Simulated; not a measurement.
## AlNi: single-point calculation

AlNi (P4/mmm, 2 atoms in the cell), computed with DFT PBEsol, scalar-relativistic, plane waves, PAW, no spin polarisation.

The structure derives from a Materials Project entry. It belongs to a series of runs on one base structure; here: strain -0.030 along x and y, -0.030 along z, atoms carried along.

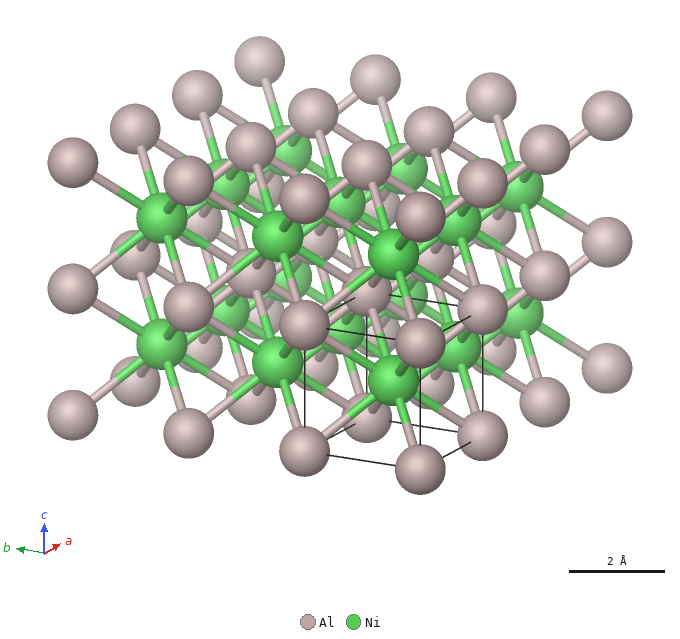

Fig. 1: The structure as given in the input (ball-and-stick view of the cell of the calculation, repeated 3 × 3 × 2, seen at an oblique angle). An atom can appear more than once, as a periodic image. Near neighbours in the periodic cell (some may lie outside the picture): Al has 8 Ni at 2.40 Å; Ni has 8 Al at 2.40 Å.

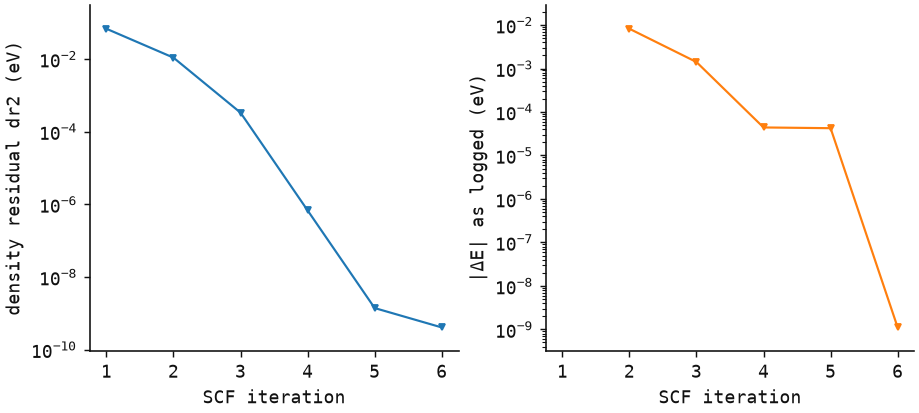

Fig. 2: Convergence of the self-consistent field: density residual dr2 and size of the energy change against the SCF iteration. The residual falls at every step.

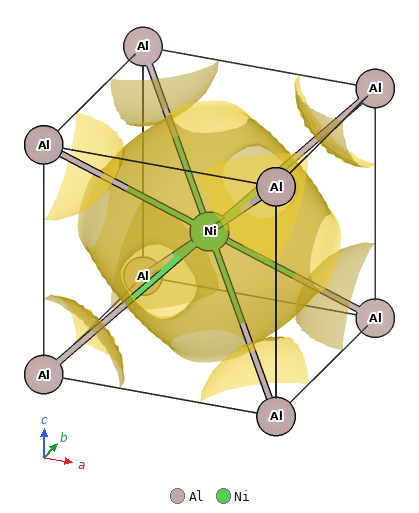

Fig. 3: Isosurface of the ELF at 0.4 (yellow), seen at an oblique angle. Core shells and regions of very low density are left out. Sticks mark near contacts. The outline is the cell set on symmetry axes. Profiles from the grid: Al–Ni (2.40 Å): the ELF is about 0.40 at the midpoint (nearly free electrons, as in a simple metal). In a PAW calculation such maps are meaningful between the atoms, not at the nuclei.

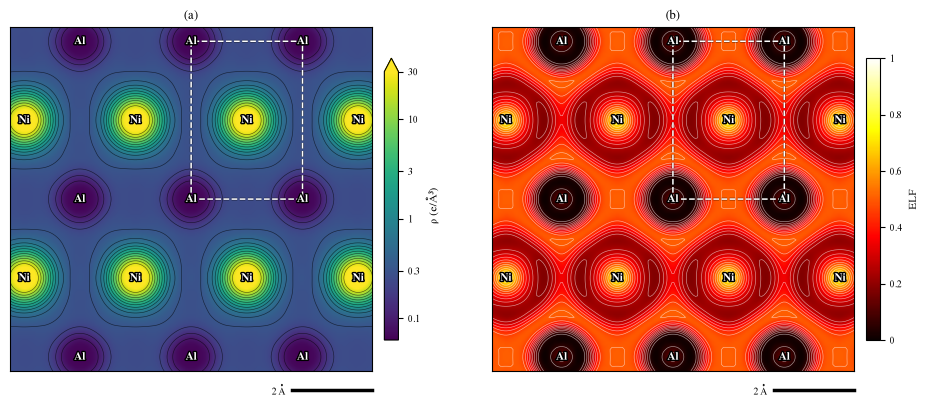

Fig. 4: (a) valence pseudo-density; (b) ELF on the (101̄) plane of the conventional cell. Atoms in the plane: Al and Ni. Al–Ni (2.40 Å): ρ is about 0.35 e/Å³ halfway; the ELF is about 0.40 at the midpoint, which marks metallic bonding. Away from the nuclei the density in this plane falls to 0.24 e/Å³ at its lowest. The strong features right at Ni lie inside the PAW spheres (semicore, d or f shells) and say nothing about bonding.

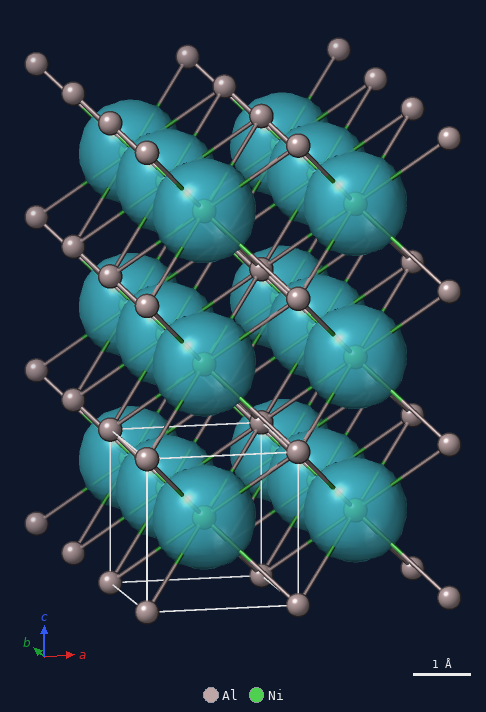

Fig. 5: Isosurface of the valence charge density (pseudo) at 0.6 e/Å³ (cyan), seen slightly off an axis. Sticks mark near contacts. The outline is the cell set on symmetry axes. At this value the density breaks into separate islands; it holds about 75 % of the electrons treated as valence (semicore included). It is pinched off along the Al–Ni (2.40 Å) contacts. On the grid the lowest density along these lines, outside the cores, is 0.28 e/Å³ (Al–Ni, 2.40 Å).

The input that produced these results follows, with the program's output.

### Input
```yaml
crystal:
  lattice:
    - [1.9606882445, -1.9607092947, 0.0]
    - [1.9606882445, 1.9607092947, 0.0]
    - [0.0, 0.0, 2.7833265466]
  atoms:
    - { symbol: Al, position: [0.0, 0.0, 0.0] }
    - { symbol: Ni, position: [0.5, 0.5, 0.5] }
basis:
  ecutwfc: 420
kpoints:
  mp_grid: { grid: [20, 20, 20] }
hamiltonian:
  xc: pbesol
scf:
  occupations: { method: gaussian, width: 0.15 }
output:
  forces: true
  stress: true
  eigenvalues: true
  write_density: true
  write_potential: true
  elf: true
  volumetric_format: npy
```

Run as:
```bash
dft run input.yaml --threads 2 --pin off --max-ram 5120MiB --backend cpu --events-out ev --progress --plain --runs-dir out
```

### Output
```
Warning: 8 symmetry operations that the atoms keep within the bar at which the run's group was sought (crystal.symmetry.tolerance 1.0e-5, or twice it) were not taken beside the 8 unitary ones that the detection took (of a slab, those that keep its plane). If the more symmetric cell is meant, write the vectors of crystal.lattice to more decimals, or, with the positions in fractional coordinates, give it by lengths and angles (which lays the cell in the standard orientation, to which the deck's other Cartesian keys then refer), with the lengths that are meant to be equal typed equal, the angles likewise, and each angle that the symmetry fixes typed at its exact value (of a frozen-density pass: in the run whose state it reads). The detection then takes those 8 too, where the atoms keep them as a group. The lattice (crystal.lattice as typed, or as saved on a frozen-density pass laid at its state's geometry) misses each of them by more than the tolerance, the farthest off changing a squared length by the fraction 2.1e-5. The run does not impose them: its cell is that one, or, where this deck is also told that its lattice was moved onto its group, that cell laid onto the operations that were taken. If the cell is strained on purpose, what lies past the tolerance is rightly left out.
Engine: dft, aarch64-unknown-linux-gnu
Pseudopotentials: kind: paw
Pseudopotential: Al, paw, valence charge 3, recommended cutoff 420 eV (normal), Al.paw
Pseudopotential: Ni, paw, valence charge 18, recommended cutoff 420 eV (normal), Ni.paw
Functional definition: PBEsol
  exchange = pbesol_x
  correlation = pbesol_c
Crystal: 2 atoms, lattice volume = 21.400 Å³
Basis set: ecut = 420 eV, 437 PW (Γ), exchange–correlation on 40×40×40 points (8 copies of the dense FFT grid, shifted against one another)
Bands: 15, of which v1, the nominal top of the filled ones, is band 11 counted from 1 (10 counted from 0)
Symmetry: 8 space group operations
Space group: Cmmm (ITA 65), of the structure as read, at distance tolerance 2.8e-5 Å
k-points: 1221 of 8000
Non-local potential: Al, projectors of the file, l = 0: 2, l = 1: 2, l = 2: 1
Non-local potential: Ni, projectors of the file, l = 0: 3, l = 1: 2, l = 2: 3, l = 3: 1
PAW form: soft (Blöchl's): semilocal exchange-correlation on the pseudo side does not see the compensation charge
PAW frozen core: Al, regenerated for the run's functional, and the local potential with it (the file was generated under x = pbe(κ = 0.804, μ = 0.2195149727645171), c = pbe(β = 0.06672455060314922))
PAW frozen core: Ni, regenerated for the run's functional, and the local potential with it (the file was generated under x = pbe(κ = 0.804, μ = 0.2195149727645171), c = pbe(β = 0.06672455060314922))
PAW one-centre angular grid: Al, 110 points (default); XC on 64 Gauss nodes
PAW one-centre angular grid: Ni, 590 points (default); XC on 64 Gauss nodes
Initial density: superposition of atomic densities (neutral atoms: chi_scale 0, normalization atom), corrected by the library's trained network
Initial wavefunctions: pseudopotential atomic-orbital guess
Functional: x = pbesol(κ = 0.804, μ = 0.12345679012345678), c = pbesol(β = 0.046)
SCF iter   1: F=—  HF=-6330.763505 eV  |F-HF|=—  |Δ(HF+E_count)|=         —  Δρ=2.34e-2  dr2=6.81e-2  ethr=1.77e-3  ⟨swp⟩=4.6  Hψ=82768  notcnv=0
preconditioner: auto → none  [metal: Δε(μ)=0.001 eV  Ē_g=10.518 eV  σ=0.150 eV  W_gap=0.00  n_scr=6 (ndim 8)  ℏωp=28.9 eV  f_vac=0.000  D(μ)=0.81/eV (n_scr^D=6)  sad-step TF]
SCF iter   2: F=—  HF=-6330.755293 eV  |F-HF|=—  |Δ(HF+E_count)|=   8.21e-3  Δρ=8.66e-3  dr2=1.09e-2  ethr=3.24e-4  ⟨swp⟩=1.9  Hψ=30343  notcnv=0  defer=97
SCF iter   3: F=—  HF=-6330.753879 eV  |F-HF|=—  |Δ(HF+E_count)|=   1.41e-3  Δρ=1.46e-3  dr2=3.33e-4  ethr=5.18e-5  ⟨swp⟩=1.0  Hψ=18021  notcnv=0  defer=99
SCF iter   4: F=—  HF=-6330.753835 eV  |F-HF|=—  |Δ(HF+E_count)|=   4.41e-5  Δρ=1.14e-4  dr2=6.80e-7  ethr=1.59e-6  ⟨swp⟩=1.5  Hψ=19177  notcnv=0  defer=101
SCF iter   5: F=—  HF=-6330.753878 eV  |F-HF|=—  |Δ(HF+E_count)|=   4.24e-5  Δρ=5.45e-6  dr2=1.39e-9  ethr=3.24e-9  ⟨swp⟩=2.0  Hψ=30269  notcnv=0  defer=101
SCF iter   6: F=-6330.753878 eV  HF=-6330.753878 eV  |F-HF|=3.84e-10  |Δ(HF+E_count)|=   1.11e-9  Δρ=1.69e-6  dr2=4.07e-10  ethr=6.61e-12  ⟨swp⟩=5.8  Hψ=99455  notcnv=0
SCF 1 converged in 6 iterations: F = -6330.753878 eV  dr2 = 4.07e-10
  greatest PAW one-centre occupation: 1.001 electrons in one spin orbital (limit 2), on the Ni atom at site 1 (counted from 0), in its partial waves of l = 1
SCF converged after 6 iterations
Free energy (F): -6330.753878 eV
Harris-Foulkes:  -6330.753878 eV  (|F-HF|=3.84e-10)
Internal energy: -6330.744917 eV  (E = F + TS)
E sigma→0 (E₀):  -6330.749397 eV
Entropy (-TS):   -0.008961 eV (-4.480 meV/atom)
Fermi energy:    15.848325 eV
--- Per-component energies (eV) ---
  E_band       = -302.826809
  E_kinetic    = 315.946529
  E_local      = -4288.997163  (includes V_loc(G=0)·N_el)
  E_nonlocal   = 648.410013
  E_hartree    = 1848.470512
  E_xc         = -127.648732
  E_vxc        = -143.392888  (∫ρ·V_xc dr)
  E_paw        = -2052.364039  (= ΣΔE_a)
  E_vpaw       = -531.736399  (= ΣTr[D̂ρ^β])
  E_aug_tail   = 0.000484  (compensation charges beyond the density's cutoff)
  E_ewald      = -2674.778949
  E_core_change = 0.216428  (= ΣΔE_core)
  E_smearing   = -0.008961  (= −TS)
  E_closure    = 0.000000  (closes the sum)
  Σ components = -6330.753878   (vs F -6330.753878, Δ=0.00e0)
--- Forces (eV/Å), atoms counted from 1 ---
  atom   1  Al     0.00000000     0.00000000     0.00000000
  atom   2  Ni     0.00000000     0.00000000     0.00000000
  max |Σ_I F_I| component: 1.26e-29 eV/Å
--- Stress (GPa, compression-positive) ---
       19.409461       0.000000       0.000000
        0.000000      19.405795       0.000000
        0.000000       0.000000      19.040275
  P = ⅓ Tr σ = 19.2852 GPa (192.852 kbar)
--- Band table (eV; the first three rows and the last of 1221) ---
  k-point 0: bands = ["-87.4222", "-47.9706", "-47.9698", "-47.9698", "3.8569", "12.0261", "12.0296", "14.0689", "14.0689", "14.0810", "21.7173", "21.8637", "21.8638", "24.3139", "24.3447"]
  k-point 1: bands = ["-87.4222", "-47.9715", "-47.9697", "-47.9697", "3.9066", "12.0239", "12.0424", "14.0456", "14.0456", "14.0836", "21.1300", "21.9293", "21.9294", "24.3422", "24.8682"]
  k-point 2: bands = ["-87.4220", "-47.9741", "-47.9695", "-47.9695", "4.0551", "12.0116", "12.0799", "13.9791", "13.9791", "14.0910", "20.0136", "22.1227", "22.1228", "24.3347", "25.8767"]
  k-point 1220: bands = ["-87.4147", "-48.0006", "-48.0006", "-47.9997", "11.1512", "11.1534", "11.1534", "14.7260", "14.7368", "17.6949", "17.7047", "17.7049", "20.5839", "20.8242", "20.8244"]
```

### Summary

| quantity | value |
| --- | --- |
| outcome | converged |
| space group (tolerance 0.01 Å) | P4/mmm (123) |
| electrons treated | 21 |
| free energy | −6330.7539 eV |
| Fermi energy | 15.848 eV |
| gap on the k-point mesh | none (metallic) |
| pressure | 19.29 GPa |
| largest force (length of the vector) | under 0.001 eV/Å |
| hardware | 2 threads of Arm Neoverse V2, 24 GiB of memory available, shared host |
| wall time | 10 s (CPU time 21 s) |
| peak memory | 0.62 GiB |

The program warns: near-symmetries of the structure were not used. The run has no spin polarisation, so a magnetic state may lie lower. The cell is under a pressure of 19.3 GPa at this level, so it is not at its volume of zero pressure.
